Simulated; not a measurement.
Geometry relaxation of Zr9CrO20 (charge −1) (part 4 of 4)

The same run, continued: Zr9CrO20 (defect cell, 30 atoms in the cell, total charge −1); DFT PBE, scalar-relativistic, plane waves, PAW, spin-polarised; cutoff 420 eV, 2×2×2 k-mesh, Gaussian smearing of 0.01 eV, collinear spins. The structure derives from a Materials Project entry. It belongs to a series of runs on one base structure; here: Cr on a Zr site (a), charge -1, atoms relaxed at the host's cell.

Trajectory as extended XYZ, continued:
```
30
Lattice="-6.0468 -2.0156 5.3802 -2.0156 6.0468 -5.3802 2.0156 -6.0468 -5.3802" Properties=species:S:1:pos:R:3:forces:R:3 step=3 energy=-52419.99377
Cr   -2.0156   -2.0156   -5.3802    0.0000   0.0000   0.0000
Zr    0.0511   -0.0244    0.0173    0.0277   0.0412   0.0401
Zr   -2.0400    1.9645   -5.3975    0.0412  -0.0277  -0.0401
Zr   -4.0823   -4.0068    0.0173   -0.0277  -0.0412   0.0401
Zr   -4.0068    0.0511   -0.0173   -0.0412   0.0277  -0.0401
Zr   -3.9840   -1.9939    2.7323   -0.1015   0.0464   0.1266
Zr   -1.9939   -0.0472   -2.7323    0.0464   0.1015  -0.1266
Zr   -2.0373   -3.9840   -2.7323   -0.0464  -0.1015  -0.1266
Zr   -0.0472   -2.0373   -8.0281    0.1015  -0.0464   0.1266
Zr   -6.0468    0.0000   -2.6901    0.0000   0.0000   0.0000
O    -4.0312    4.0312   -2.0662    0.0000   0.0000   0.1462
O     0.0455   -0.0098   -2.1529   -0.2017  -0.0113  -0.0541
O    -0.0133   -4.0034   -2.1894   -0.0159  -0.0016  -0.0086
O    -4.0767   -4.0214   -2.1529    0.2017   0.0113  -0.0541
O    -4.0179   -0.0278   -2.1894    0.0159   0.0016  -0.0086
O    -6.0190    2.0289   -3.1908   -0.0016   0.0159   0.0086
O    -2.0156   -2.0156   -3.3140    0.0000   0.0000  -0.1462
O    -2.0058   -6.0013   -3.2273    0.0113  -0.2017   0.0541
O    -2.0254    1.9701   -3.2273   -0.0113   0.2017   0.0541
O    -6.0746   -2.0289   -3.1908    0.0016  -0.0159   0.0086
O    -4.0127   -2.0156   -5.8331    0.1132  -0.0037  -0.0430
O    -1.9979   -0.0286   -0.5606    0.0380  -0.0040  -0.0053
O    -2.0333   -4.0026   -0.5606   -0.0380   0.0040  -0.0053
O    -0.0185   -2.0156   -5.8331   -0.1132   0.0037  -0.0430
O    -6.0468    0.0000   -0.5430    0.0000   0.0000   0.0222
O    -4.0026   -1.9979    0.5606    0.0040   0.0380   0.0053
O    -2.0156   -0.0185   -4.9273   -0.0037  -0.1132   0.0430
O    -2.0156   -4.0127   -4.9273    0.0037   0.1132   0.0430
O    -2.0442    4.0135   -4.8196   -0.0040  -0.0380   0.0053
O    -4.0312   -6.0468    0.5430    0.0000   0.0000  -0.0222
30
Lattice="-6.0468 -2.0156 5.3802 -2.0156 6.0468 -5.3802 2.0156 -6.0468 -5.3802" Properties=species:S:1:pos:R:3:forces:R:3 step=4 energy=-52420.00587
Cr   -2.0156   -2.0156   -5.3802    0.0000   0.0000   0.0000
Zr    0.0514   -0.0246    0.0191   -0.0664  -0.0162   0.0307
Zr   -2.0402    1.9642   -5.3993   -0.0162   0.0664  -0.0307
Zr   -4.0826   -4.0066    0.0191    0.0664   0.0162   0.0307
Zr   -4.0066    0.0514   -0.0191    0.0162  -0.0664  -0.0307
Zr   -3.9911   -1.9971    2.7409    0.0009   0.0485   0.0530
Zr   -1.9971   -0.0401   -2.7409    0.0485  -0.0009  -0.0530
Zr   -2.0341   -3.9911   -2.7409   -0.0485   0.0009  -0.0530
Zr   -0.0401   -2.0341   -8.0195   -0.0009  -0.0485   0.0530
Zr   -6.0468    0.0000   -2.6901    0.0000   0.0000   0.0000
O    -4.0312    4.0312   -2.0585    0.0000   0.0000   0.0756
O     0.0322   -0.0102   -2.1551   -0.0340  -0.0046  -0.0219
O    -0.0131   -4.0066   -2.1927    0.0024  -0.0041   0.0164
O    -4.0634   -4.0210   -2.1551    0.0340   0.0046  -0.0219
O    -4.0181   -0.0246   -2.1927   -0.0024   0.0041   0.0164
O    -6.0222    2.0287   -3.1875   -0.0041  -0.0024  -0.0164
O    -2.0156   -2.0156   -3.3217    0.0000   0.0000  -0.0756
O    -2.0054   -6.0146   -3.2251    0.0046  -0.0340   0.0219
O    -2.0258    1.9834   -3.2251   -0.0046   0.0340   0.0219
O    -6.0714   -2.0287   -3.1875    0.0041   0.0024  -0.0164
O    -4.0125   -2.0176   -5.8326    0.0445  -0.0015  -0.0328
O    -1.9973   -0.0268   -0.5651   -0.0112   0.0003   0.0447
O    -2.0339   -4.0044   -0.5651    0.0112  -0.0003   0.0447
O    -0.0187   -2.0136   -5.8326   -0.0445   0.0015  -0.0328
O    -6.0468    0.0000   -0.5424    0.0000   0.0000   0.0060
O    -4.0044   -1.9973    0.5651   -0.0003  -0.0112  -0.0447
O    -2.0176   -0.0187   -4.9278   -0.0015  -0.0445   0.0328
O    -2.0136   -4.0125   -4.9278    0.0015   0.0445   0.0328
O    -2.0424    4.0129   -4.8151    0.0003   0.0112  -0.0447
O    -4.0312   -6.0468    0.5424    0.0000   0.0000  -0.0060
30
Lattice="-6.0468 -2.0156 5.3802 -2.0156 6.0468 -5.3802 2.0156 -6.0468 -5.3802" Properties=species:S:1:pos:R:3:forces:R:3 step=5 energy=-52420.00801
Cr   -2.0156   -2.0156   -5.3802    0.0000   0.0000   0.0000
Zr    0.0425   -0.0265    0.0215   -0.0111   0.0089   0.0177
Zr   -2.0421    1.9731   -5.4017    0.0089   0.0111  -0.0177
Zr   -4.0737   -4.0047    0.0215    0.0111  -0.0089   0.0177
Zr   -4.0047    0.0425   -0.0215   -0.0089  -0.0111  -0.0177
Zr   -3.9908   -1.9947    2.7487   -0.0069   0.0142   0.0491
Zr   -1.9947   -0.0404   -2.7487    0.0142   0.0069  -0.0491
Zr   -2.0365   -3.9908   -2.7487   -0.0142  -0.0069  -0.0491
Zr   -0.0404   -2.0365   -8.0117    0.0069  -0.0142   0.0491
Zr   -6.0468    0.0000   -2.6901    0.0000   0.0000   0.0000
O    -4.0312    4.0312   -2.0382    0.0000   0.0000  -0.0941
O     0.0275   -0.0104   -2.1577    0.0077  -0.0075  -0.0215
O    -0.0151   -4.0052   -2.1919    0.0167   0.0049  -0.0139
O    -4.0587   -4.0208   -2.1577   -0.0077   0.0075  -0.0215
O    -4.0161   -0.0260   -2.1919   -0.0167  -0.0049  -0.0139
O    -6.0208    2.0307   -3.1883    0.0049  -0.0167   0.0139
O    -2.0156   -2.0156   -3.3420    0.0000   0.0000   0.0941
O    -2.0052   -6.0193   -3.2225    0.0075   0.0077   0.0215
O    -2.0260    1.9881   -3.2225   -0.0075  -0.0077   0.0215
O    -6.0728   -2.0307   -3.1883   -0.0049   0.0167   0.0139
O    -4.0183   -2.0188   -5.8309    0.0435  -0.0053  -0.0463
O    -1.9981   -0.0354   -0.5638   -0.0042   0.0201   0.0014
O    -2.0331   -3.9958   -0.5638    0.0042  -0.0201   0.0014
O    -0.0129   -2.0124   -5.8309   -0.0435   0.0053  -0.0463
O    -6.0468    0.0000   -0.5419    0.0000   0.0000  -0.0205
O    -3.9958   -1.9981    0.5638   -0.0201  -0.0042  -0.0014
O    -2.0188   -0.0129   -4.9296   -0.0053  -0.0435   0.0463
O    -2.0124   -4.0183   -4.9296    0.0053   0.0435   0.0463
O    -2.0510    4.0137   -4.8164    0.0201   0.0042  -0.0014
O    -4.0312   -6.0468    0.5419    0.0000   0.0000   0.0205
30
Lattice="-6.0468 -2.0156 5.3802 -2.0156 6.0468 -5.3802 2.0156 -6.0468 -5.3802" Properties=species:S:1:pos:R:3:forces:R:3 step=6 energy=-52419.98789 accepted=F
Cr   -2.0156   -2.0156   -5.3802    0.0000   0.0000   0.0000
Zr    0.0458   -0.0234    0.0261   -0.0628  -0.0576  -0.0073
Zr   -2.0390    1.9698   -5.4064   -0.0576   0.0628   0.0073
Zr   -4.0770   -4.0078    0.0261    0.0628   0.0576  -0.0073
Zr   -4.0078    0.0458   -0.0261    0.0576  -0.0628   0.0073
Zr   -3.9928   -1.9915    2.7553    0.0055  -0.0296  -0.0890
Zr   -1.9915   -0.0384   -2.7553   -0.0296  -0.0055   0.0890
Zr   -2.0397   -3.9928   -2.7553    0.0296   0.0055   0.0890
Zr   -0.0384   -2.0397   -8.0051   -0.0055   0.0296  -0.0890
Zr   -6.0468    0.0000   -2.6901    0.0000   0.0000   0.0000
O    -4.0312    4.0312   -2.0506    0.0000   0.0000   0.0401
O     0.0279   -0.0171   -2.1660   -0.0245   0.0114   0.1439
O    -0.0142   -4.0007   -2.2052   -0.0434   0.0042   0.1671
O    -4.0591   -4.0141   -2.1660    0.0245  -0.0114   0.1439
O    -4.0170   -0.0305   -2.2052    0.0434  -0.0042   0.1671
O    -6.0163    2.0298   -3.1750    0.0042   0.0434  -0.1671
O    -2.0156   -2.0156   -3.3296    0.0000   0.0000  -0.0401
O    -1.9985   -6.0189   -3.2142   -0.0114  -0.0245  -0.1439
O    -2.0327    1.9877   -3.2142    0.0114   0.0245  -0.1439
O    -6.0773   -2.0298   -3.1750   -0.0042  -0.0434  -0.1671
O    -4.0129   -2.0186   -5.8477   -0.0679   0.0364   0.1685
O    -1.9986   -0.0019   -0.5699    0.0181  -0.0989   0.1482
O    -2.0326   -4.0293   -0.5699   -0.0181   0.0989   0.1482
O    -0.0183   -2.0126   -5.8477    0.0679  -0.0364   0.1685
O    -6.0468    0.0000   -0.5551    0.0000   0.0000   0.1684
O    -4.0293   -1.9986    0.5699    0.0989   0.0181  -0.1482
O    -2.0186   -0.0183   -4.9127    0.0364   0.0679  -0.1685
O    -2.0126   -4.0129   -4.9127   -0.0364  -0.0679  -0.1685
O    -2.0175    4.0142   -4.8103   -0.0989  -0.0181  -0.1482
O    -4.0312   -6.0468    0.5551    0.0000   0.0000  -0.1684
30
Lattice="-6.0468 -2.0156 5.3802 -2.0156 6.0468 -5.3802 2.0156 -6.0468 -5.3802" Properties=species:S:1:pos:R:3:forces:R:3 step=7 energy=-52420.01054
Cr   -2.0156   -2.0156   -5.3802    0.0000   0.0000   0.0000
Zr    0.0419   -0.0258    0.0226   -0.0063  -0.0016  -0.0007
Zr   -2.0414    1.9737   -5.4028   -0.0016   0.0063   0.0007
Zr   -4.0731   -4.0054    0.0226    0.0063   0.0016  -0.0007
Zr   -4.0054    0.0419   -0.0226    0.0016  -0.0063   0.0007
Zr   -3.9919   -1.9938    2.7505   -0.0038   0.0017   0.0035
Zr   -1.9938   -0.0393   -2.7505    0.0017   0.0038  -0.0035
Zr   -2.0374   -3.9919   -2.7505   -0.0017  -0.0038  -0.0035
Zr   -0.0393   -2.0374   -8.0100    0.0038  -0.0017   0.0035
Zr   -6.0468    0.0000   -2.6901    0.0000   0.0000   0.0000
O    -4.0312    4.0312   -2.0483    0.0000   0.0000  -0.0038
O     0.0264   -0.0125   -2.1581    0.0052   0.0003  -0.0015
O    -0.0146   -4.0031   -2.1919    0.0022  -0.0011  -0.0018
O    -4.0576   -4.0187   -2.1581   -0.0052  -0.0003  -0.0015
O    -4.0166   -0.0281   -2.1919   -0.0022   0.0011  -0.0018
O    -6.0187    2.0302   -3.1883   -0.0011  -0.0022   0.0018
O    -2.0156   -2.0156   -3.3319    0.0000   0.0000   0.0038
O    -2.0031   -6.0204   -3.2221   -0.0003   0.0052   0.0015
O    -2.0281    1.9892   -3.2221    0.0003  -0.0052   0.0015
O    -6.0749   -2.0302   -3.1883    0.0011   0.0022   0.0018
O    -4.0155   -2.0171   -5.8365    0.0057   0.0018  -0.0023
O    -1.9981   -0.0269   -0.5610    0.0009  -0.0020   0.0048
O    -2.0331   -4.0043   -0.5610   -0.0009   0.0020   0.0048
O    -0.0157   -2.0141   -5.8365   -0.0057  -0.0018  -0.0023
O    -6.0468    0.0000   -0.5434    0.0000   0.0000  -0.0003
O    -4.0043   -1.9981    0.5610    0.0020   0.0009  -0.0048
O    -2.0171   -0.0157   -4.9239    0.0018  -0.0057   0.0023
O    -2.0141   -4.0155   -4.9239   -0.0018   0.0057   0.0023
O    -2.0425    4.0137   -4.8192   -0.0020  -0.0009  -0.0048
O    -4.0312   -6.0468    0.5434    0.0000   0.0000   0.0003
```

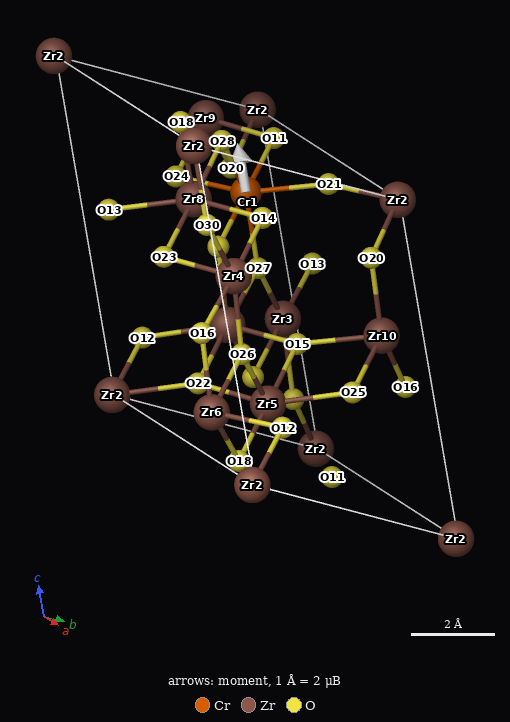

*Magnetic moments of the sites as white arrows (ball-and-stick view of the cell of the calculation, seen slightly off an axis; atoms are numbered from 1 in the order of the input); small moments hardly show. The run is collinear, so the axis drawn is arbitrary.*

Site moments: Cr1 (2.44 μB). They are counted near the atoms and needn't add up to the moment of the cell.

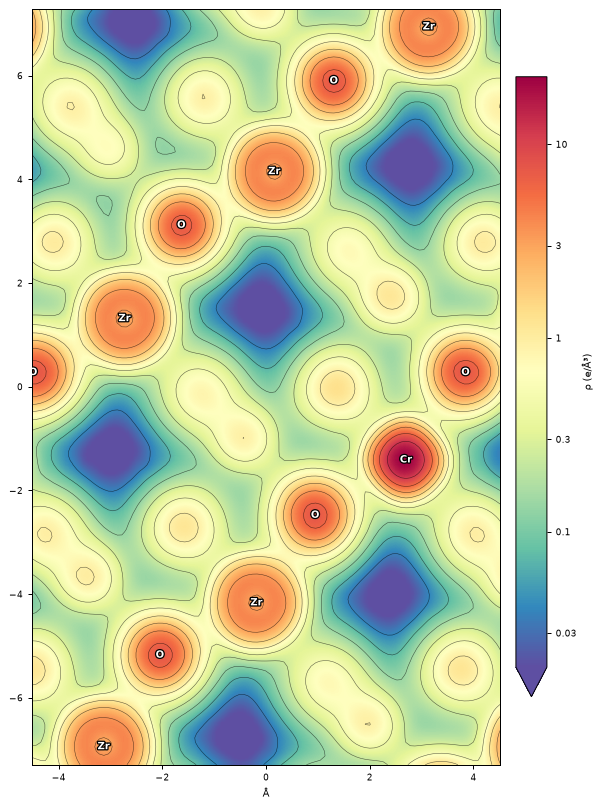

*Valence electron density on the (110) plane of the calculation cell.*

Zr–O (2.05 Å): ρ at the midpoint is about 0.77 e/Å³. Cr–O (2.05 Å): ρ at the midpoint is about 0.52 e/Å³. Zr–O (2.08 Å): the density is about 0.71 e/Å³ at the midpoint. Zr–O (2.12 Å): ρ at the midpoint is about 0.64 e/Å³. Away from the nuclei the density in this plane falls to 0.01 e/Å³ at its lowest. In a PAW calculation such maps are meaningful between the atoms, not at the nuclei.

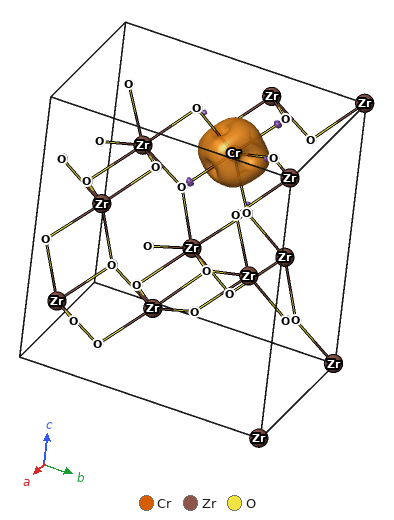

*Isosurfaces of the spin density (up minus down) at +0.08 (orange) and −0.08 e/Å³ (purple), seen slightly off an axis. Sticks mark near contacts. The outline is the calculation cell.*

The largest spin moments sit on Cr: +2.4 μB in one cell of 30 atoms. The cell of the calculation (30 atoms) carries 3.0 μB net.

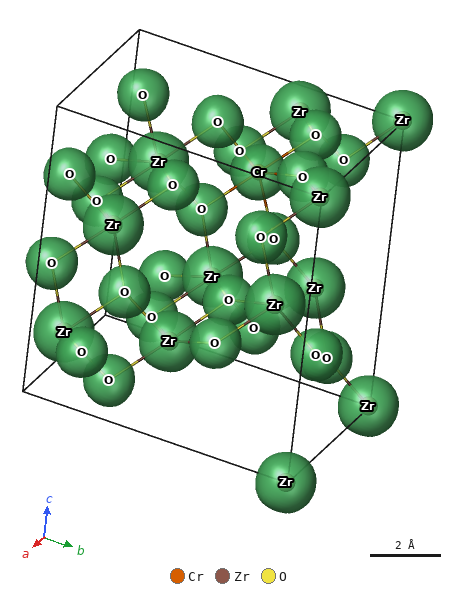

*Isosurface of the valence charge density (pseudo) at 1 e/Å³ (green), seen slightly off an axis. Sticks mark near contacts. The outline is the calculation cell.*

At this value the density breaks into separate islands; it holds about 65 % of the electrons treated as valence (semicore included). It is pinched off along the Zr–O (2.05 Å), Cr–O (2.05 Å), Zr–O (2.09 Å) and Zr–O (2.15 Å) contacts. On the grid the lowest density along these lines, outside the cores, is 0.75 e/Å³ (Zr–O, 2.05 Å), 0.51 e/Å³ (Cr–O, 2.05 Å), 0.67 e/Å³ (Zr–O, 2.09 Å) and 0.59 e/Å³ (Zr–O, 2.15 Å).

Cost: the PBE relaxation behind this (30 atoms in its input) took 2.9 min of wall time on 4 threads of Arm Neoverse V1, with a peak memory of 1.7 GiB. Command: `dft run input.yaml --threads 4 --pin off --max-ram 10240MiB --backend cpu --events-out ev --progress --plain --runs-dir out`. The machine was shared, and the program was a development build.
